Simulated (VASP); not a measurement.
# Ge: 7 runs along one coordinate

System: Ge (Cmcm, 2 atoms in the cell).
Method: Kohn-Sham DFT of a periodic cell, PBEsol, VASP PAW PBE potentials, recommended, no spin polarisation (VASP 6.6.1).

The 7 runs differ only in the geometry, by an even scaling of the cell at fixed fractional positions. The structure derives from a Materials Project entry.

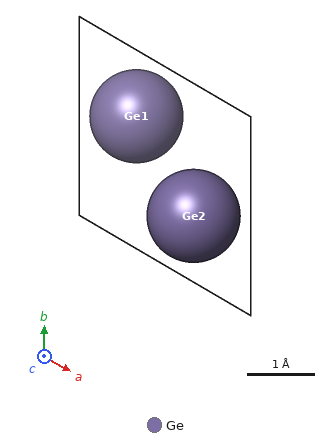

Figure 1. The structure of run 4 (spheres-only view of the cell of the calculation, along the c axis; atoms are numbered from 1 in the order of the input).

### INCAR of run 4
```
SYSTEM = Ge
PREC = Accurate
ENCUT = 520
EDIFF = 1E-7
ISMEAR = -1
SIGMA = 0.05
LREAL = .FALSE.
LASPH = .TRUE.
NELM = 100
ALGO = Normal
ISIF = 2
LWAVE = .FALSE.
LCHARG = .FALSE.
GGA = PS
NBANDS = 21
```

### KPOINTS of run 4
```
Automatic mesh
0
G
  10 10 6
  0 0 0
```

### POSCAR of run 4
```
Ge
1.0
    1.4880529250     -2.5946896100      0.0000000000
    1.4880529250      2.5946896100      0.0000000000
    0.0000000000      0.0000000000      4.7275957900
Ge
2
Direct
    0.3334466300      0.6665533700      0.2500000000
    0.6665533700      0.3334466300      0.7500000000
```

Command:
```bash
cat potpaw_PBE.64/Ge_d/POTCAR > POTCAR
mpirun -np 1 vasp_std > vasp.out
```

Lattice vectors (Å) and fractional positions of run 4:
```
   1.488053   -2.594690    0.000000
   1.488053    2.594690    0.000000
   0.000000    0.000000    4.727596
Ge  0.333447  0.666553  0.250000
Ge  0.666553  0.333447  0.750000
```

Run 3 differs from it as follows:
```diff
-    1.4880529250     -2.5946896100      0.0000000000
-    1.4880529250      2.5946896100      0.0000000000
-    0.0000000000      0.0000000000      4.7275957900
+    1.4780656917     -2.5772750611      0.0000000000
+    1.4780656917      2.5772750611      0.0000000000
+    0.0000000000      0.0000000000      4.6958660032
```

### Results, with one run withheld

| run | volume per atom (Å³) | free energy per atom, from the lowest run given (meV) | pressure (GPa) |
| --- | --- | --- | --- |
| 1 | 17.158 | 22.23 | 6.11 |
| 2 | 17.523 | 10.51 | 4.06 |
| 3 | 17.888 | ? | ? |
| 4 | 18.253 | 0.00 | 0.54 |
| 5 | 18.618 | 0.36 | −0.96 |
| 6 | 18.984 | 3.98 | −2.31 |
| 7 | 19.349 | 10.53 | −3.54 |

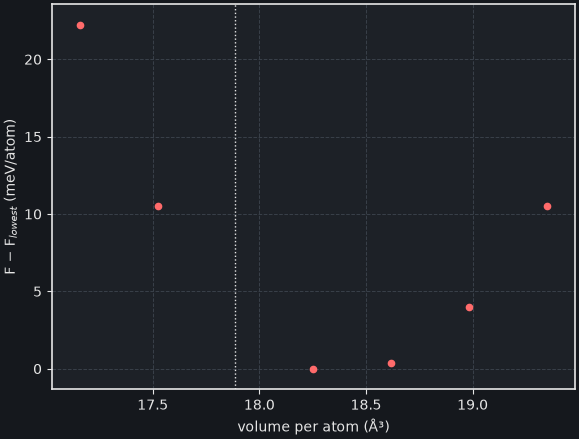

Figure 2. Free energy per atom of the runs given; the dotted line marks run 3.

Estimate the energy of run 3 from the others.

A cubic polynomial in V^(−2/3) (the Birch–Murnaghan form), fitted to the 6 runs given, misses them by under 0.01 meV per atom. With x = V^(−2/3) − 0.14407 Å⁻², it reads F = −0.11351 + 547.49 x + 4.8115e+05 x² + 4.6623e+05 x³ (meV per atom). At run 3 it gives 3.25 meV per atom, and the run itself gives 3.25. The slope of the fit gives a pressure −dF/dV of 2.28 GPa there, and the run prints 2.21 GPa. The two needn't agree exactly: the fit is approximate, and the printed stress carries an error of its own. The fit has its minimum at 18.396 Å³ per atom, where V d²F/dV² gives 76.6 GPa. Cell shape and fractional positions are held, so this is the stiffness under even scaling; the relaxed bulk modulus wasn't computed.

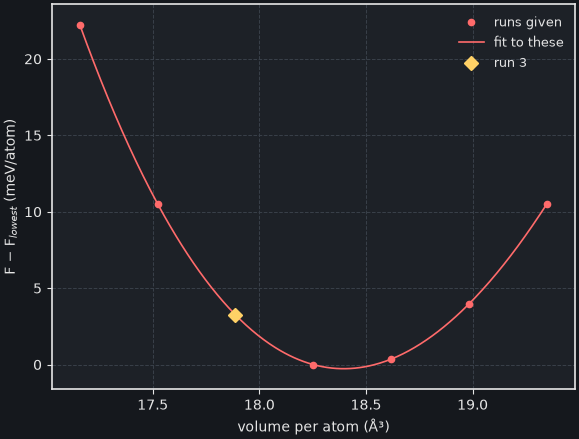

Figure 3. The fit and the withheld run.

### OSZICAR and lines of OUTCAR (run 3)
```
N       E                     dE             d eps       ncg     rms          rms(c)
DAV:   1     0.170291240780E+03    0.17029E+03   -0.14222E+04  6037   0.384E+03
DAV:   2     0.132751398016E+02   -0.15702E+03   -0.15223E+03  5253   0.578E+02
DAV:   3    -0.879566300406E+01   -0.22071E+02   -0.21875E+02  5778   0.130E+02
DAV:   4    -0.937363786494E+01   -0.57797E+00   -0.57751E+00  5964   0.243E+01
DAV:   5    -0.938195033293E+01   -0.83125E-02   -0.83122E-02  5821   0.315E+00    0.178E+00
DAV:   6    -0.934897429046E+01    0.32976E-01   -0.32421E-02  7172   0.306E+00    0.938E-01
DAV:   7    -0.933647794667E+01    0.12496E-01   -0.16625E-02  7140   0.177E+00    0.106E-01
DAV:   8    -0.933588108601E+01    0.59686E-03   -0.14186E-03  6165   0.696E-01    0.313E-02
DAV:   9    -0.933588781261E+01   -0.67266E-05   -0.29727E-05  5849   0.633E-02    0.965E-03
DAV:  10    -0.933588984807E+01   -0.20355E-05   -0.12088E-06  6268   0.884E-03    0.408E-04
DAV:  11    -0.933588968017E+01    0.16790E-06   -0.48819E-08  3709   0.414E-03    0.276E-04
DAV:  12    -0.933588963387E+01    0.46301E-07   -0.84872E-09  3324   0.102E-03
   1 F= -.93358896E+01 E0= -.93315569E+01  d E =-.866539E-02
[... from OUTCAR:]
  free energy    TOTEN  =        -9.33588963 eV
  energy without entropy =       -9.32722425  energy(sigma->0) =       -9.33155694
 E-fermi :   7.1198     XC(G=0): -11.7081     alpha+bet :-13.1815
  free  energy   TOTEN  =        -9.3358896339 eV
  energy  without entropy=       -9.3272242474  energy(sigma->0) =       -9.33155694
```

Wall-clock times with 2 atoms in the input: PBEsol equation of state (5 runs), 22 to 24 s each; PBEsol single point, 23 s. They ran on one MPI rank of Intel Xeon 6975P-C (Granite Rapids). Each time covers all that its run computed. The hosts were shared with other jobs.
